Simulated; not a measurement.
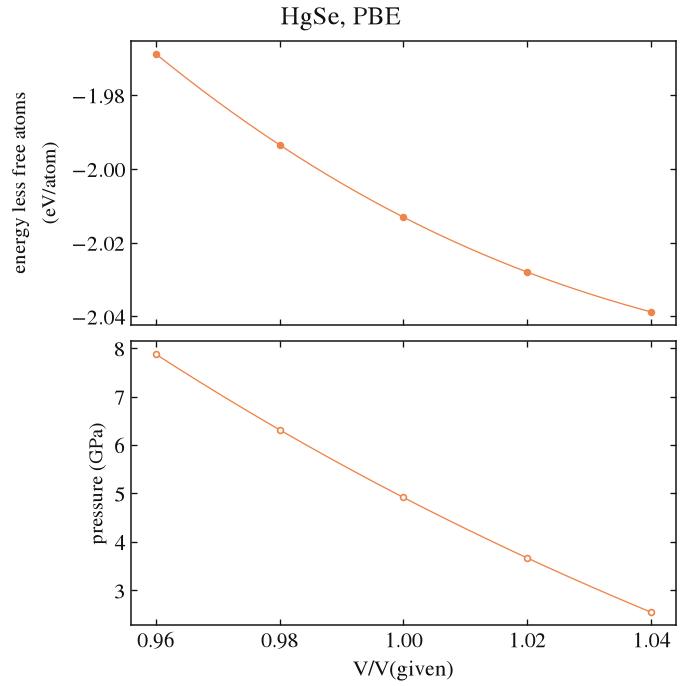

The plot gives the computed energy less free atoms and pressure against V/V(given) for HgSe, space group F-43m (No. 216).

Cell as given: a = 4.294 Å, b = 4.294 Å, c = 4.294 Å, α = 60.00°, β = 60.00°, γ = 60.00°; 2 atoms.

Computed with an electronic-structure code: periodic Kohn-Sham DFT of a crystal at fixed atoms, scaled to the stated factor times the given cell; pressure positive in compression, energy less spherical unpolarised free atoms. Level: PBE, no spin-orbit coupling.

| setting | value |
| --- | --- |
| method | all-electron LAPW |
| relativity | scalar |
| k mesh | 8×8×8 |
| occupations | Fermi–Dirac |
| smearing width | 0.01 eV |
| basis error target | 0.5 (meV/atom) |
| nucleus | Gaussian |

V(given) is 27.98 Å³/atom.

Give the values behind the plot as a table.

```
V/V(given)  energy less free atoms (eV/atom)  pressure (GPa)
      0.96                           -1.9688           7.876
      0.98                           -1.9935           6.314
      1.00                           -2.0131           4.917
      1.02                           -2.0280           3.667
      1.04                           -2.0388           2.547
```

Keep in mind: no spin-orbit coupling on heavy atoms; the volumes run don't bracket the minimum of the energy, so any equilibrium value is extrapolated.

Timing: 5 timed runs behind this (inputs of 2 atoms) needed 22 to 34 s of wall time each (median 27 s), on one thread (processor not recorded). The program was a development build.
